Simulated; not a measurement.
System: In₂O₃, space group R-3c (No. 167).

Input of the run:
```
crystal:
  lattice:
    - [2.7562258067, 1.5913077114, 4.8455206928]
    - [-2.7562258067, 1.5913077114, 4.8455206928]
    - [0.0, -3.1826154228, 4.8455206928]
  atoms:
    - { symbol: In, position: [0.6425443905, 0.6425443905, 0.6425443905] }
    - { symbol: In, position: [0.8574556095, 0.8574556095, 0.8574556095] }
    - { symbol: In, position: [0.3574556095, 0.3574556095, 0.3574556095] }
    - { symbol: In, position: [0.1425443905, 0.1425443905, 0.1425443905] }
    - { symbol: O, position: [0.0458666036, 0.75, 0.4541333964] }
    - { symbol: O, position: [0.75, 0.4541333964, 0.0458666036] }
    - { symbol: O, position: [0.4541333964, 0.0458666036, 0.75] }
    - { symbol: O, position: [0.9541333964, 0.25, 0.5458666036] }
    - { symbol: O, position: [0.5458666036, 0.9541333964, 0.25] }
    - { symbol: O, position: [0.25, 0.5458666036, 0.9541333964] }
kpoints:
  mp_grid: { grid: [4, 4, 4] }
hamiltonian:
  xc: pbesol
scf:
  occupations: { method: fixed }
phonons:
  method: dfpt
  dielectric: true
  qpoints: [[0, 0, 0]]
  rigid_motions: translations
```

Run as:
```bash
dft run input.yaml --threads 4 --pin off --max-ram 6451MiB --backend cpu --events-out ev --progress --plain --runs-dir out
```

How it was computed, with an electronic-structure code: perturbation theory at the zone centre of a relaxed insulator, optical modes (intensities summed over a level), dielectric tensors and Born charges, a negative frequency is imaginary, spin-unpolarised plane waves. Level: PBEsol.

```json
{"setting": "periodic directions", "value": "3"}
{"setting": "potentials", "value": "PAW"}
{"setting": "wave cutoff", "value": "420 eV"}
{"setting": "k mesh", "value": "4×4×4"}
```

Describe the result: the infrared spectrum of the zone-centre phonons.

The strongest infrared line is at 413.0 cm⁻¹, followed by 254.7 (45 % of it), 285.9 (41 % of it) and 470.0 (25 % of it).

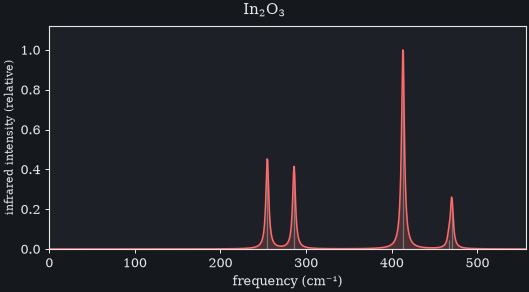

Lines are broadened by Lorentzians of 4 cm⁻¹ full width; the spectrum is scaled to its strongest line. These are zero-field (TO) frequencies; inactive modes don't show.

Keep in mind: response not fully shown to be converged on the k mesh.

Cost: the PBEsol phonon run behind this took 3.7 min of wall time on 4 threads of Intel Xeon at 2.5 GHz (Skylake/Cascade Lake), with a peak memory of 1.5 GiB. The host was shared, so the time is rough. The program was a development build.
